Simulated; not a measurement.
Consider Al2O3.

```
Al O
1.0
     9.66876    0.00000    0.00000
     0.00000    5.51096    0.00000
     0.00000    0.00000    4.92964
Al O
8 12
Cartesian
  3.2092 1.8702 2.1283
  8.0435 4.6257 2.1283
  1.6252 4.6257 2.1283
  6.4596 1.8702 2.1283
  3.2092 3.6408 4.5931
  8.0435 0.8853 4.5931
  1.6252 0.8853 4.5931
  6.4596 3.6408 4.5931
  0.0000 1.2075 4.8761
  4.8344 3.9629 4.8761
  2.6966 2.0950 0.4317
  7.5310 4.8505 0.4317
  2.1378 4.8505 0.4317
  6.9721 2.0950 0.4317
  2.6966 3.4159 2.8966
  7.5310 0.6604 2.8966
  2.1378 0.6604 2.8966
  6.9721 3.4159 2.8966
  0.0000 4.3035 2.4112
  4.8344 1.5480 2.4112
```

Space group Cmc2₁; a cell that goes back to a database of computed crystals (as listed there, or changed since), not necessarily the ambient phase.

Level of theory: DFT r2SCAN, scalar-relativistic, plane waves, PAW.

> What can the converged valence pseudo-density and electron localisation function tell about the bonding?

Al–O (1.79 Å): ρ at the midpoint is about 0.74 e/Å³; the ELF peaks at about 0.85 in the valence shell of O, 0.6 Å from its nucleus, and is about 0.85 at the midpoint.

> Does the calculation give a band gap?

It is gapped, with a Kohn–Sham gap of 5.0 eV at the computed k-points (the band edges may lie off the mesh, which would make the gap smaller).

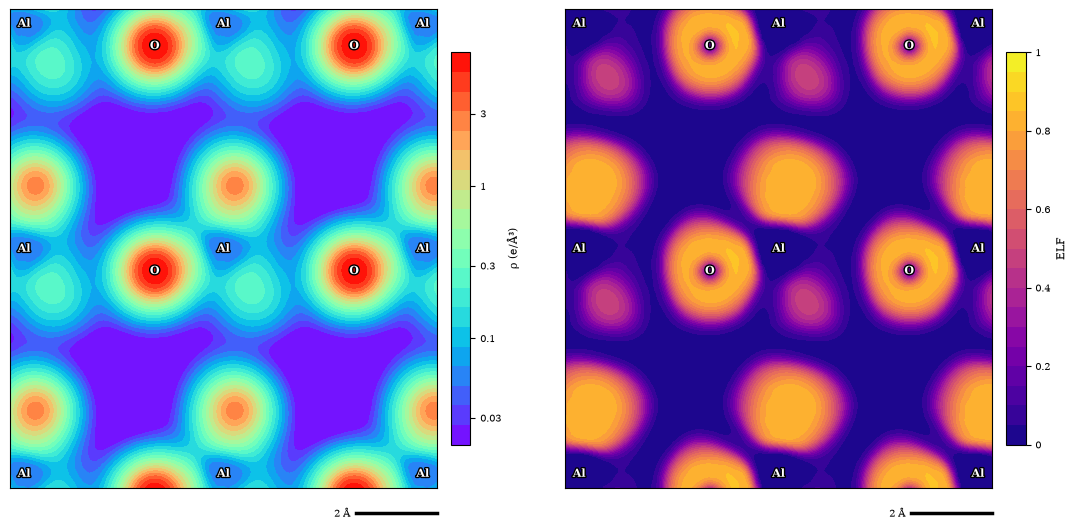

Computed valence pseudo-density and electron localisation function on the (110) plane of the conventional cell, in this order. Atoms just off the plane (O, 0.5 Å away) can leave unmarked features too.

In a PAW calculation such maps are meaningful between the atoms, not at the nuclei.

Cost: the r2SCAN single point behind this (10 atoms in its input) needed 16 s of wall time on 2 threads of Intel Xeon Platinum 8488C (Sapphire Rapids), with a peak memory of 0.73 GiB. The command was `dft run input.yaml --threads 2 --pin off --max-ram 5120MiB --backend cpu --events-out ev --progress --plain --runs-dir out`. The host was shared, so the time is rough. The program was a development build.
